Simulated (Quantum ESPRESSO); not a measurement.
# Sn2Pt: band-structure run (part 2 of 2)

Sn2Pt (3 atoms in the cell); Kohn-Sham DFT of a periodic cell, PBEsol, PseudoDojo 0.4.1 SR PBEsol standard, no spin polarisation (Quantum ESPRESSO 7.5); cutoff 1142.88 eV, 7×7×7 k-mesh, fermi-dirac of 0.05 eV. The structure derives from an entry of the Crystallography Open Database.

Geometry of the input (Å; fractional positions):
```
0.0000  3.2125  3.2125
3.2125  0.0000  3.2125
3.2125  3.2125  0.0000
Pt 0.0000  0.0000  0.0000
Sn 0.7500  0.7500  0.7500
Sn 0.2500  0.2500  0.2500
```

The program's output, continued:
```
     iteration #  7     ecut=    84.00 Ry     beta= 0.50
     Davidson diagonalization with overlap
     ethr =  9.14E-09,  avg # of iterations =  2.0

     total energy              =    -575.73474171 Ry
     estimated scf accuracy    <       0.00000009 Ry

     iteration #  8     ecut=    84.00 Ry     beta= 0.50
     Davidson diagonalization with overlap
     ethr =  1.87E-10,  avg # of iterations =  2.7

     total energy              =    -575.73474174 Ry
     estimated scf accuracy    <       0.00000002 Ry

     iteration #  9     ecut=    84.00 Ry     beta= 0.50
     Davidson diagonalization with overlap
     ethr =  4.37E-11,  avg # of iterations =  2.0

     total energy              =    -575.73474174 Ry
     estimated scf accuracy    <          1.2E-09 Ry

     iteration # 10     ecut=    84.00 Ry     beta= 0.50
     Davidson diagonalization with overlap
     ethr =  2.61E-12,  avg # of iterations =  2.0

     End of self-consistent calculation

          k = 0.0000 0.0000 0.0000 (  5817 PWs)   bands (ev):

   -84.3490 -38.4755 -38.4755 -38.4755  -7.1290  -7.1290  -7.0256  -7.0256
    -7.0256  -6.8810  -6.8810  -6.8810  -6.7632  -6.7632   2.9066   9.4414
     9.4414   9.4414  11.1369  11.1369  11.8407  17.1954  17.1954  17.1954
    17.5037  17.5037  17.5037  18.7482  18.7482  18.7482  19.1631  22.4096

          k = 0.1010 0.1010-0.1010 (  5847 PWs)   bands (ev):

   -84.3490 -38.4756 -38.4755 -38.4755  -7.1112  -7.1112  -7.0228  -7.0181
    -7.0181  -6.8877  -6.8877  -6.8856  -6.7820  -6.7820   3.1484   8.7782
     9.5450   9.5450  11.0852  11.0852  12.4922  14.8656  16.1758  16.1758
    17.6181  17.8616  17.8616  18.7706  19.3775  19.3775  21.6104  23.5500

          k = 0.2020 0.2020-0.2020 (  5831 PWs)   bands (ev):

   -84.3490 -38.4759 -38.4755 -38.4755  -7.0613  -7.0613  -7.0093  -6.9973
    -6.9973  -6.9066  -6.9066  -6.9036  -6.8338  -6.8338   3.8470   7.6620
     9.7695   9.7695  11.0412  11.0412  11.9868  14.3655  15.0228  15.0228
    16.7492  17.6968  17.6968  19.6549  20.8741  20.8741  25.2401  25.6892

          k = 0.3030 0.3030-0.3030 (  5813 PWs)   bands (ev):

   -84.3490 -38.4761 -38.4756 -38.4756  -6.9892  -6.9892  -6.9814  -6.9678
    -6.9678  -6.9354  -6.9347  -6.9347  -6.9074  -6.9074   4.8540   6.5081
     9.9085   9.9085  10.8287  11.1486  11.1486  14.2076  14.2076  15.2179
    15.9933  17.5636  17.5636  21.5287  22.4633  22.4633  24.2005  26.1333

          k = 0.2020-0.0000 0.0000 (  5833 PWs)   bands (ev):

   -84.3490 -38.4756 -38.4755 -38.4755  -7.1255  -7.0872  -7.0317  -7.0117
    -7.0117  -6.8929  -6.8929  -6.8790  -6.8098  -6.7641   3.2307   8.7094
     9.5447   9.5447  10.9408  11.1593  12.7115  15.1538  15.1538  15.1596
    17.7106  17.7960  18.7001  18.7001  20.3199  20.3199  21.1592  23.1861

          k = 0.3030 0.1010-0.1010 (  5839 PWs)   bands (ev):

   -84.3490 -38.4758 -38.4756 -38.4756  -7.1053  -7.0356  -7.0301  -6.9938
    -6.9931  -6.9101  -6.9093  -6.8842  -6.8646  -6.7837   3.7838   7.9375
     9.7258   9.7412  10.7453  11.1657  12.4960  13.6405  14.1918  14.9153
    17.8292  18.0751  18.4793  18.8068  21.2757  21.7169  23.9297  24.4509

          k = 0.4041 0.2020-0.2020 (  5829 PWs)   bands (ev):

   -84.3490 -38.4760 -38.4756 -38.4756  -7.0551  -7.0114  -6.9670  -6.9667
    -6.9657  -6.9410  -6.9341  -6.9341  -6.9020  -6.8365   4.7237   6.9368
     9.8301   9.9352  10.6969  11.0497  11.1961  13.3039  13.5901  15.1300
    17.5298  18.3515  18.4368  19.3145  22.9684  23.0800  24.3494  25.6563

          k =-0.2020-0.4041 0.4041 (  5804 PWs)   bands (ev):

   -84.3490 -38.4761 -38.4757 -38.4756  -7.0079  -6.9847  -6.9829  -6.9712
    -6.9642  -6.9365  -6.9361  -6.9291  -6.9112  -6.8912   5.3456   6.3107
     9.7302  10.0565  10.4212  11.0572  11.2083  12.7870  13.7768  15.5094
    16.8353  18.0250  18.7633  21.0814  22.1653  22.5500  24.9468  26.4145

          k =-0.1010-0.3030 0.3030 (  5820 PWs)   bands (ev):

   -84.3490 -38.4759 -38.4756 -38.4756  -7.0667  -7.0077  -6.9928  -6.9915
    -6.9675  -6.9377  -6.9141  -6.9046  -6.9024  -6.8277   4.3735   7.2626
     9.6479  10.0197  10.8363  11.1620  11.3668  12.8399  14.7579  15.7259
    16.3063  17.7138  19.1568  19.6835  20.8328  23.4538  23.9424  25.5588

          k =-0.0000-0.2020 0.2020 (  5837 PWs)   bands (ev):

   -84.3490 -38.4757 -38.4756 -38.4755  -7.1036  -7.0640  -7.0219  -7.0109
    -6.9975  -6.9069  -6.8943  -6.8889  -6.8326  -6.7883   3.5456   8.1668
     9.5698   9.7534  10.9171  11.1272  12.8759  13.2799  15.2695  16.0414
    16.8482  17.4362  18.7002  19.1277  19.5320  21.6996  23.0472  23.8013

          k = 0.4041-0.0000 0.0000 (  5806 PWs)   bands (ev):

   -84.3490 -38.4759 -38.4756 -38.4756  -7.1178  -7.0454  -6.9929  -6.9802
    -6.9802  -6.9196  -6.9196  -6.9146  -6.8736  -6.7661   4.1888   7.7888
     9.8923   9.8923  10.1787  11.2107  12.4411  13.2338  13.2338  13.7384
    17.0767  19.4260  19.9596  19.9596  22.9004  23.0072  23.0072  23.6603

          k = 0.5051 0.1010-0.1010 (  5805 PWs)   bands (ev):

   -84.3490 -38.4760 -38.4757 -38.4756  -7.0980  -7.0419  -6.9688  -6.9617
    -6.9608  -6.9409  -6.9386  -6.9362  -6.8792  -6.7858   5.0054   7.2801
     9.4197  10.1610  10.2108  11.1888  11.2120  12.5073  12.6034  14.5595
    17.4403  19.6980  20.0273  20.3783  23.7665  24.1914  24.5301  24.7960

          k =-0.1010-0.5051 0.5051 (  5805 PWs)   bands (ev):

   -84.3490 -38.4760 -38.4758 -38.4756  -7.0501  -7.0195  -7.0154  -6.9662
    -6.9572  -6.9409  -6.9377  -6.8996  -6.8884  -6.8387   5.9591   6.5128
     8.9506   9.9963  10.3680  10.9554  11.1308  11.9927  12.7980  15.1998
    18.7277  18.8933  19.3147  21.0109  22.2074  23.2854  25.4345  26.5256

          k = 0.0000-0.4041 0.4041 (  5818 PWs)   bands (ev):

   -84.3490 -38.4759 -38.4758 -38.4756  -7.0515  -6.9960  -6.9824  -6.9768
    -6.9758  -6.9334  -6.9230  -6.9144  -6.9131  -6.8477   5.2881   6.8430
     9.2942  10.2112  10.3819  10.6624  11.5259  11.7566  13.7043  15.6535
    17.4511  18.4880  19.6943  21.1781  21.7302  21.7323  24.5351  26.3069

          k = 0.6061-0.0000 0.0000 (  5802 PWs)   bands (ev):

   -84.3490 -38.4761 -38.4757 -38.4757  -7.1115  -7.0562  -6.9970  -6.9547
    -6.9547  -6.9411  -6.9411  -6.9170  -6.8701  -6.7676   5.6392   7.2921
     8.3923  10.5436  10.5436  11.2531  11.3315  11.7491  11.7491  14.1758
    16.8538  21.5290  21.5290  21.7817  23.5793  24.1468  25.2160  25.2160

          k =-0.0000-0.6061 0.6061 (  5812 PWs)   bands (ev):

   -84.3490 -38.4761 -38.4757 -38.4757  -7.0947  -7.0472  -7.0141  -6.9517
    -6.9486  -6.9473  -6.9461  -6.8983  -6.8774  -6.7867   6.1877   7.0280
     8.0085  10.4261  10.7867  10.9046  10.9351  11.7803  11.9080  14.6437
    17.3168  20.7508  20.8098  22.4251  23.0018  24.4455  24.9687  25.8443

          k = 0.4041 0.2020 0.0000 (  5822 PWs)   bands (ev):

   -84.3490 -38.4759 -38.4757 -38.4756  -7.0898  -7.0282  -6.9808  -6.9759
    -6.9655  -6.9376  -6.9288  -6.9189  -6.8874  -6.7991   4.4721   7.4232
     9.6633  10.0868  10.4320  11.1779  11.5072  12.4405  13.8238  15.2300
    17.5081  18.2298  18.8513  20.3143  21.8075  23.4801  24.1330  24.9704

          k =-0.2020-0.4041 0.6061 (  5794 PWs)   bands (ev):

   -84.3490 -38.4760 -38.4758 -38.4756  -7.0511  -7.0088  -6.9939  -6.9721
    -6.9608  -6.9380  -6.9350  -6.9069  -6.9044  -6.8430   5.4725   6.7009
     9.5546   9.7599  10.3454  10.9157  11.2698  12.0113  13.1748  16.0319
    16.9818  19.1656  19.5525  20.4941  21.7185  23.5391  25.2716  25.8724

          k =-0.1010-0.5051 0.7071 (  5799 PWs)   bands (ev):

   -84.3490 -38.4761 -38.4757 -38.4757  -7.0833  -7.0363  -7.0082  -6.9619
    -6.9534  -6.9424  -6.9398  -6.9005  -6.8847  -6.8021   5.8471   7.0014
     8.6275   9.9046  10.6109  10.8935  11.3001  11.5219  12.4855  15.2112
    17.7381  18.9028  20.9995  22.0512  22.2405  24.4150  25.3158  25.6138

          k = 0.0000-0.4041 0.6061 (  5833 PWs)   bands (ev):

   -84.3490 -38.4760 -38.4759 -38.4756  -7.0469  -7.0367  -7.0128  -6.9857
    -6.9512  -6.9446  -6.9224  -6.9022  -6.8652  -6.8460   6.4058   6.4988
     8.6349   9.5007  10.7037  10.9001  11.1877  11.4872  12.6311  16.0912
    17.6737  19.0164  20.3463  20.7084  22.4548  24.4473  25.1299  25.7607

     the Fermi energy is    14.8310 ev

!    total energy              =    -575.73474174 Ry
     estimated scf accuracy    <          4.9E-11 Ry
     smearing contrib. (-TS)   =      -0.00067953 Ry
     internal energy E=F+TS    =    -575.73406221 Ry

     The total energy is F=E-TS. E is the sum of the following terms:
     one-electron contribution =    -195.90891702 Ry
     hartree contribution      =     127.06595450 Ry
     xc contribution           =    -134.75490692 Ry
     ewald contribution        =    -372.13619277 Ry

     convergence has been achieved in  10 iterations

     Forces acting on atoms (cartesian axes, Ry/au):

     atom    1 type  1   force =    -0.00000000    0.00000000    0.00000000
     atom    2 type  2   force =     0.00000000    0.00000000   -0.00000000
     atom    3 type  2   force =    -0.00000000   -0.00000000    0.00000000

     Total force =     0.000000     Total SCF correction =     0.000000

     Computing stress (Cartesian axis) and pressure

          total   stress  (Ry/bohr**3)                   (kbar)     P=       20.02
   0.00013612  -0.00000000  -0.00000000           20.02       -0.00       -0.00
  -0.00000000   0.00013612  -0.00000000           -0.00       20.02       -0.00
  -0.00000000  -0.00000000   0.00013612           -0.00       -0.00       20.02

=------------------------------------------------------------------------------=
   JOB DONE.
=------------------------------------------------------------------------------=
```

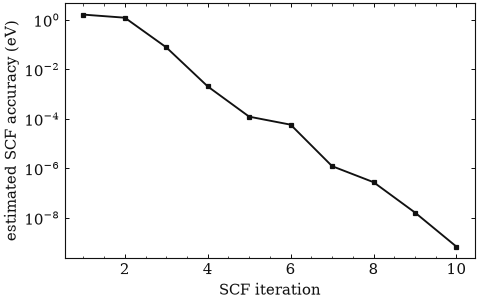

Fig. 1: Convergence of the self-consistent field: estimated SCF accuracy against the iteration. The field takes 10 iterations in all.

The PBEsol band structure behind this (3 atoms in its input) took 3.1 min of wall time on 2 MPI ranks of Arm Neoverse V1. The host was shared, so the time is rough.
